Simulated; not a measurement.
Read the following structure.

```xyz
9
Lattice="3.8620 0.0000 0.0000 -1.9310 3.3446 0.0000 0.0000 0.0000 11.7833" Properties=species:S:1:pos:R:3 pbc="T T T"
Ca    0.0000    0.0000    0.0000
C     1.9310    1.1149   10.4422
C     1.9310    1.1149    9.1966
Ca    1.9310    1.1149    3.9278
C     0.0000    2.2297    2.5867
C     0.0000    2.2297    1.3411
Ca    0.0000    2.2297    7.8555
C     0.0000    0.0000    6.5144
C     0.0000    0.0000    5.2688
```

> Interpret the file: composition, symmetry and coordination.

The compound is CaC2. Space group: R-3m (No. 166). Lattice: rhombohedral (trigonal R). One cell contains 3 Ca, 6 C, 9 atoms in all. Ca is coordinated by six C in a distorted octahedral arrangement at 2.60 Å. C is coordinated by three Ca and one C in a distorted tetrahedral arrangement (2.60 Å to Ca, 1.25 Å to C). The bonds build a three-dimensional framework.

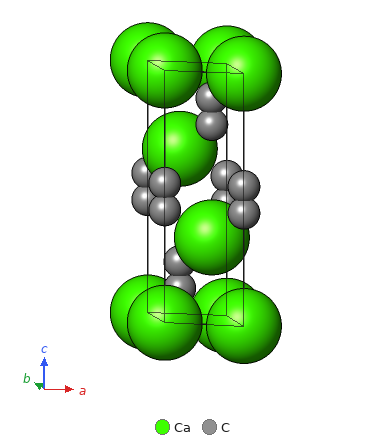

Space-filling drawing of the structure, looking slightly off an axis. The parallelepiped is the conventional unit cell.

Starting structure: a structure listed in the Materials Project. Earlier steps of the study may have refined or changed the cell and positions. It went into a calculation with the program.

The run behind this (3 atoms in its input) took 43 s (wall time) on 2 threads of AMD EPYC 9R45 (Zen 5), with a peak memory of 0.84 GiB. Command: `dft run input.yaml --threads 2 --pin off --max-ram 3686MiB --backend cpu --events-out ev --progress --plain --runs-dir out`. The host was shared, and the program was a development build.
